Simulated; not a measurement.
## Run report: HfNbC2, single-point calculation

System: HfNbC2 (R-3m, 4 atoms in the cell).
Method: DFT, RPBE, plane waves, PAW, no spin polarisation.

The structure derives from a Materials Project entry. Figures and captions count atoms from 1; the log counts them from 0 in places.

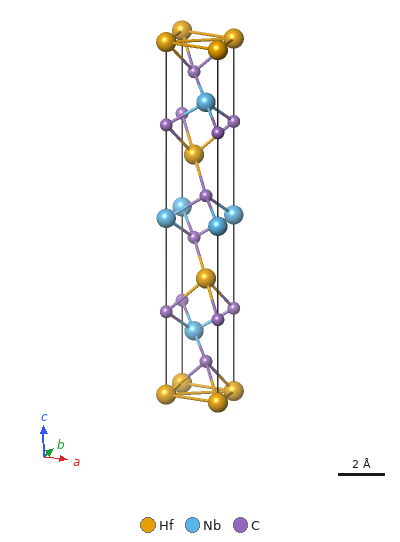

The input geometry (ball-and-stick view of the cell 3 times as large as that of the calculation, set on its symmetry axes, seen slightly off an axis).

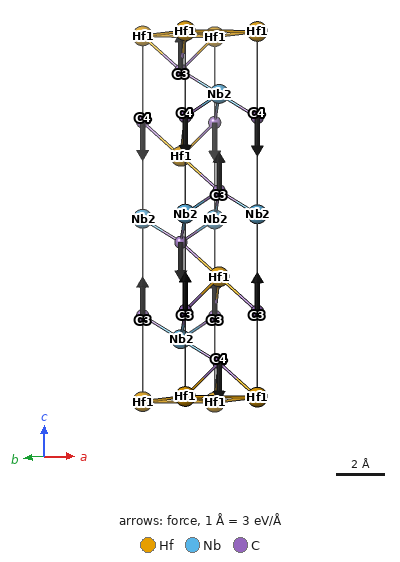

Forces on the atoms as black arrows (ball-and-stick view of the cell 3 times as large as that of the calculation, set on its symmetry axes, seen at an oblique angle; atoms are numbered from 1 in the order of the input). The largest act on C3, C4 (5.07 eV/Å). The geometry is not a stationary point of this energy.

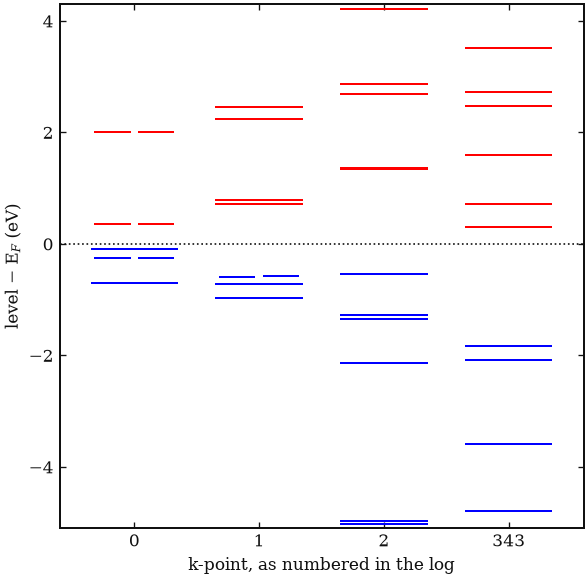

Kohn–Sham levels near the Fermi level (dotted) at the few k-points that the log prints; levels within 0.02 eV of each other stand side by side. The system is metallic on the full mesh.

The input and output of the run follow.

The input:
```yaml
crystal:
  lattice:
    - [1.5395347646, 0.8888508107, 5.1981616097]
    - [-1.5395347646, 0.8888508107, 5.1981616097]
    - [0.0, -1.7777016215, 5.1981616097]
  atoms:
    - { symbol: Hf, position: [0.0, 0.0, 0.0] }
    - { symbol: Nb, position: [0.5, 0.5, 0.5] }
    - { symbol: C, position: [0.2350052405, 0.2350052405, 0.2350052405] }
    - { symbol: C, position: [0.7649947595, 0.7649947595, 0.7649947595] }
kpoints:
  mp_grid: { grid: [15, 15, 15] }
hamiltonian:
  xc: rpbe
scf:
  occupations: { method: fermi_dirac, width: 0.15 }
  lower_state_search: "off"
output:
  forces: true
  eigenvalues: true
  stress: true
```

Run as:
```bash
dft run input.yaml --threads 1 --pin off --max-ram 1331MiB --backend cpu --events-out ev --progress --plain --runs-dir out
```

The program's output:
```
basis.fft_grid_basis auto: the FFT boxes are laid along the combinations [[1, 0, -1], [0, 1, -1], [0, 0, 1]] of the cell's own vectors, 3.079, 3.079 and 5.494 Å long. The dense box has 24×24×40 points. Along the cell's own vectors, as sized, it would have 40×40×40, 2.78 times as many. Of the 12 symmetry operations that the crystal satisfies within crystal.symmetry.tolerance (time reversal apart; of a slab, those that keep its plane) the dense box along the cell's own vectors carries 12, and the one as laid loses 8 of those. basis.fft_grid_basis: typed keeps the cell's own vectors: state it where this run's energies or levels are differenced outside the engine with another run's, or held beside a run that keeps those vectors.
band count auto-derived: 30 (N_el = 47.0; filled up to band 24; 29 by the electrons, moments and atoms)
Engine: dft, x86_64-unknown-linux-gnu
Pseudopotentials: kind: paw
Pseudopotential: Hf, paw, valence charge 26, recommended cutoff 420 eV (normal), Hf.paw
Pseudopotential: Nb, paw, valence charge 13, recommended cutoff 420 eV (normal), Nb.paw
Pseudopotential: C, paw, valence charge 4, recommended cutoff 420 eV (normal), C.paw
Functional definition: RPBE
  parameter kappa = 0.804
  parameter beta = 0.06672455060314922
  exchange = rpbe_x(kappa = kappa, mu = beta*pi^2/3)
  correlation = pbe_c(beta = beta)
Crystal: 4 atoms, lattice volume = 42.680 Å³
Basis set: ecut = 420 eV, 845 PW (Γ), FFT grids on a1−a3, a2−a3, a3, exchange–correlation on 48×48×80 points (8 copies of the dense FFT grid, shifted against one another)
Bands: 30, of which v1, the nominal top of the filled ones, is band 24 counted from 1 (23 counted from 0)
Symmetry: 12 space group operations
Space group: R-3m (ITA 166), of the structure as read, at distance tolerance 3.5e-5 Å
k-points: 344 of 3375
Non-local potential: Hf, projectors of the file, l = 0: 3, l = 1: 2, l = 2: 2, l = 3: 3
Non-local potential: Nb, projectors of the file, l = 0: 3, l = 1: 2, l = 2: 2, l = 3: 1
Non-local potential: C, projectors of the file, l = 0: 2, l = 1: 2, l = 2: 1
PAW form: soft (Blöchl's): semilocal exchange-correlation on the pseudo side does not see the compensation charge
PAW frozen core: Hf, regenerated for the run's functional, and the local potential with it (the file was generated under x = pbe(κ = 0.804, μ = 0.2195149727645171), c = pbe(β = 0.06672455060314922))
PAW frozen core: Nb, regenerated for the run's functional, and the local potential with it (the file was generated under x = pbe(κ = 0.804, μ = 0.2195149727645171), c = pbe(β = 0.06672455060314922))
PAW frozen core: C, regenerated for the run's functional, and the local potential with it (the file was generated under x = pbe(κ = 0.804, μ = 0.2195149727645171), c = pbe(β = 0.06672455060314922))
PAW one-centre angular grid: Hf, 590 points (default); XC on 64 Gauss nodes
PAW one-centre angular grid: Nb, 590 points (default); XC on 64 Gauss nodes
PAW one-centre angular grid: C, 110 points (default); XC on 64 Gauss nodes
Initial density: superposition of atomic densities (neutral atoms: chi_scale 0, normalization atom), corrected by the library's trained network
Initial wavefunctions: pseudopotential atomic-orbital guess
Functional: x = rpbe, c = pbe(β = 0.06672455060314922)
SCF iter   1: F=—  HF=-20798.685825 eV  |F-HF|=—  |Δ(HF+E_count)|=         —  Δρ=3.91e-3  dr2=9.32e-3  ethr=1.77e-3  ⟨swp⟩=5.0  Hψ=37842  notcnv=0
preconditioner: auto → Kerker (q_TF=auto, 2.772 Å⁻¹)  [metal: Δε(μ)=0.013 eV  Ē_g=18.259 eV  σ=0.150 eV  W_gap=0.02  n_scr=16 (ndim 8)  ℏωp=37.3 eV  f_vac=0.000  D(μ)=1.11/eV (n_scr^D=2)]
SCF iter   2: F=—  HF=-20798.685800 eV  |F-HF|=—  |Δ(HF+E_count)|=   2.48e-5  Δρ=2.14e-3  dr2=2.59e-3  ethr=1.98e-5  ⟨swp⟩=1.8  Hψ=14414  notcnv=0
SCF iter   3: F=—  HF=-20798.685588 eV  |F-HF|=—  |Δ(HF+E_count)|=   2.12e-4  Δρ=5.35e-4  dr2=1.24e-4  ethr=5.51e-6  ⟨swp⟩=2.8  Hψ=15546  notcnv=0
SCF iter   4: F=—  HF=-20798.685565 eV  |F-HF|=—  |Δ(HF+E_count)|=   2.30e-5  Δρ=2.58e-4  dr2=2.94e-5  ethr=2.65e-7  ⟨swp⟩=2.0  Hψ=18441  notcnv=0
SCF iter   5: F=—  HF=-20798.685539 eV  |F-HF|=—  |Δ(HF+E_count)|=   2.60e-5  Δρ=1.04e-4  dr2=5.42e-6  ethr=6.26e-8  ⟨swp⟩=2.0  Hψ=18399  notcnv=0
SCF iter   6: F=—  HF=-20798.685537 eV  |F-HF|=—  |Δ(HF+E_count)|=   1.69e-6  Δρ=3.82e-5  dr2=7.66e-7  ethr=1.15e-8  ⟨swp⟩=2.3  Hψ=16297  notcnv=0
SCF iter   7: F=-20798.685537 eV  HF=-20798.685537 eV  |F-HF|=1.62e-8  |Δ(HF+E_count)|=   1.20e-7  Δρ=9.34e-6  dr2=3.73e-8  ethr=2.13e-10  ⟨swp⟩=2.9  Hψ=40674  notcnv=0
SCF 1 converged in 7 iterations: F = -20798.685537 eV  dr2 = 3.73e-8
  greatest PAW one-centre occupation: 0.999 electrons in one spin orbital (limit 2), on the Nb atom at site 1 (counted from 0), in its partial waves of l = 0
SCF converged after 7 iterations
Free energy (F): -20798.685537 eV
Harris-Foulkes:  -20798.685537 eV  (|F-HF|=1.62e-8)
Internal energy: -20798.604275 eV  (E = F + TS)
E sigma→0 (E₀):  -20798.644906 eV
Entropy (-TS):   -0.081263 eV (-20.316 meV/atom)
Fermi energy:    22.248020 eV
--- Per-component energies (eV) ---
  E_band       = 184.549617
  E_kinetic    = 1016.611650
  E_local      = -5818.325028  (includes V_loc(G=0)·N_el)
  E_nonlocal   = -1075.341169
  E_hartree    = 2683.888532
  E_xc         = -581.072164
  E_vxc        = -609.919421  (∫ρ·V_xc dr)
  E_paw        = -10220.599721  (= ΣΔE_a)
  E_vpaw       = 1303.744685  (= ΣTr[D̂ρ^β])
  E_aug_tail   = 0.000018  (compensation charges beyond the density's cutoff)
  E_ewald      = -6803.464859
  E_core_change = -0.301534  (= ΣΔE_core)
  E_smearing   = -0.081263  (= −TS)
  E_closure    = 0.000000  (closes the sum)
  Σ components = -20798.685537   (vs F -20798.685537, Δ=0.00e0)
--- Forces (eV/Å), atoms counted from 1 ---
  atom   1  Hf    -0.00000000    -0.00000000     0.00000000
  atom   2  Nb     0.00000000    -0.00000000    -0.00000000
  atom   3  C      0.00000000    -0.00000000     5.06863194
  atom   4  C     -0.00000000     0.00000000    -5.06863194
  max |Σ_I F_I| component: 1.39e-17 eV/Å
--- Stress (GPa, compression-positive) ---
       52.692731       0.000000       0.000000
        0.000000      52.692731       0.000000
       -0.000000       0.000000      36.275028
  P = ⅓ Tr σ = 47.2202 GPa (472.202 kbar)
--- Band table (eV; the first three rows and the last of 344) ---
  k-point 0: bands = ["-39.4099", "-32.8709", "-9.4202", "-8.7443", "-8.7443", "-8.0711", "-7.7592", "-7.7592", "8.5120", "10.6000", "10.6678", "10.6866", "10.6866", "10.7249", "10.7249", "10.7679", "12.9785", "14.3497", "16.9930", "16.9930", "21.5418", "21.9943", "21.9943", "22.1562", "22.6073", "22.6073", "24.2546", "24.2546", "26.6206", "26.6206"]
  k-point 1: bands = ["-39.4072", "-32.8662", "-9.4049", "-8.7884", "-8.7537", "-8.0725", "-7.8010", "-7.7683", "8.6360", "10.6022", "10.6695", "10.6863", "10.6884", "10.7226", "10.7243", "10.7639", "12.8185", "14.5046", "17.0702", "17.0724", "21.2851", "21.5275", "21.6498", "21.6678", "22.9576", "23.0411", "24.4983", "24.7131", "26.5579", "26.6983"]
  k-point 2: bands = ["-39.3995", "-32.8527", "-9.3610", "-8.9114", "-8.7801", "-8.0770", "-7.9173", "-7.7939", "8.9877", "10.6080", "10.6734", "10.6875", "10.6934", "10.7166", "10.7222", "10.7530", "12.4538", "14.8999", "17.2256", "17.2856", "20.1161", "20.9056", "20.9775", "21.7121", "23.5931", "23.6179", "24.9301", "25.1166", "26.4630", "26.7466"]
  k-point 343: bands = ["-39.4071", "-32.8668", "-9.2043", "-8.7951", "-8.7525", "-8.3083", "-7.7993", "-7.7699", "9.6712", "10.6455", "10.6607", "10.6757", "10.6841", "10.7207", "10.7226", "10.7639", "10.8284", "17.0001", "17.0659", "17.4615", "18.6617", "20.1667", "20.4123", "22.5480", "22.9585", "23.8392", "24.7169", "24.9726", "25.7699", "28.0676"]
```

Summary:

- outcome: converged
- space group (tolerance 0.01 Å): R-3m (166)
- electrons treated: 47
- free energy: −20798.6855 eV
- Fermi energy: 22.248 eV
- gap on the k-point mesh: none (metallic)
- pressure: 47.22 GPa
- largest force (length of the vector): 5.069 eV/Å
- hardware: 1 thread of an x86-64 CPU, shared host
- wall time: 13 s
- peak memory: 0.73 GiB

Settings chosen away from the usual ones: hamiltonian.xc set to rpbe (from pbe); scf.lower_state_search set to off; scf.occupations.method set to fermi_dirac (from gaussian); scf.occupations.width set to 0.15 (from 0.1); basis.ecutwfc removed. Spin–orbit coupling is left out, which matters for Hf. The cell is under a pressure of 47 GPa at this level, so it is not at its equilibrium volume.
